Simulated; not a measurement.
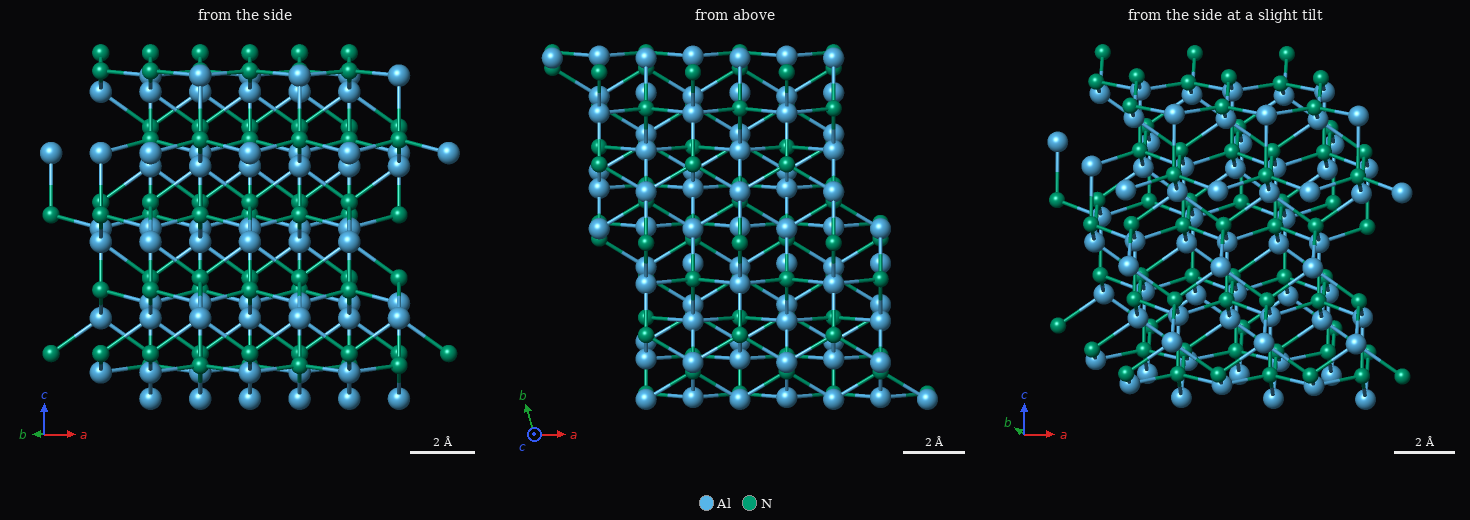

A ball-and-stick picture of a periodic slab, seen from the side, from above and from the side at a slight tilt. The surface normal points up in side views; the vacuum is left out. 3×2 cells are drawn in the plane, with atoms at the edges repeated.

The cell holds 10 Al, 10 N. The slab was cut from bulk AlN (P6_3mc).

What is exposed at the top and at the bottom?

The top face ends in N, the bottom face in Al. The faces differ, so the slab can carry a dipole.

What height do the atoms span?

About 11 Å from the lowest to the highest atom.

Name the surface by its Miller indices.

(1 0 1).

Level of theory and settings: unnamed code, DFT PBEsol, scalar-relativistic, plane waves, PAW, a 420 eV plane-wave basis, the zone sampled with 9×5×1 points, Gaussian smearing of 0.05 eV, no spin polarisation.

Predict the work functions of both surfaces.

7.60 eV at the top and 4.28 eV at the bottom.

It derives from a structure based on an entry of the Crystallography Open Database, from which, or from its relaxed cell, a slab was cut. The atoms were relaxed in a fixed cell with DFT PBEsol, scalar-relativistic, plane waves, PAW.

Time and hardware: the PBEsol relaxation behind this (20 atoms in its input) took 7.2 min of wall time on 2 threads of Arm Neoverse V2, with a peak memory of 0.92 GiB. Command: `dft run input.yaml --threads 2 --pin off --max-ram 5120MiB --backend cpu --events-out ev --progress --plain --runs-dir out`. The host was shared, and the program was a development build.
